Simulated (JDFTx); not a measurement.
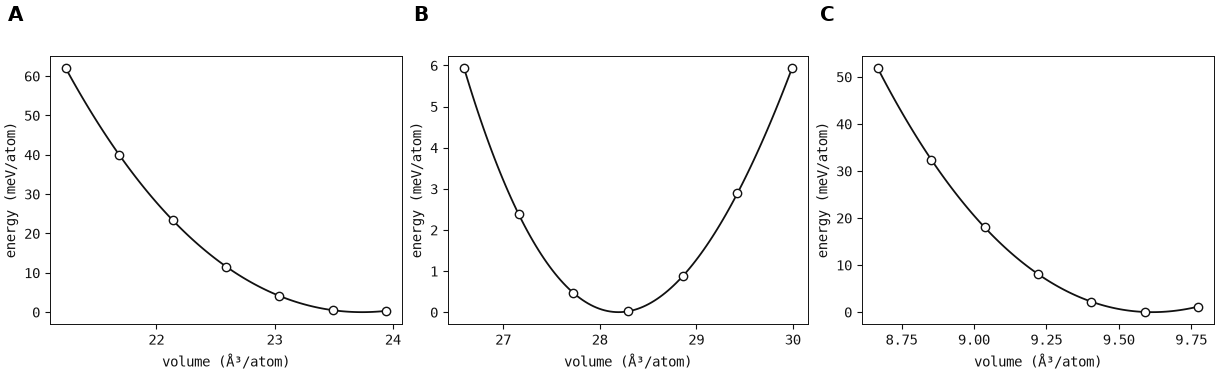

Each panel shows the energy against volume for one of these solids: GaAs, F-43m (No. 216); KCl, Pm-3m (No. 221); MgO, Fm-3m (No. 225).

How it was computed, with JDFTx 1.7.0 (patched build): plane-wave DFT, no spin polarisation; energies at scaled volumes of the given cell, shape and fractions fixed, counted from the fit's minimum, third-order Birch-Murnaghan fit. Level: PBE.

Q: Which panel belongs to which solid?

A: A is GaAs (energy from 0.32 meV/atom to 61.98 meV/atom, V0 23.74 Å³/atom, B0 60.6 GPa); B is KCl (energy from 0.02 meV/atom to 5.93 meV/atom, V0 28.2 Å³/atom, B0 18.7 GPa); C is MgO (energy from 0.03 meV/atom to 51.82 meV/atom, V0 9.616 Å³/atom, B0 149 GPa).

For GaAs, limits of the calculation: empty levels loose; forces may be off by hundredths of eV/Å.
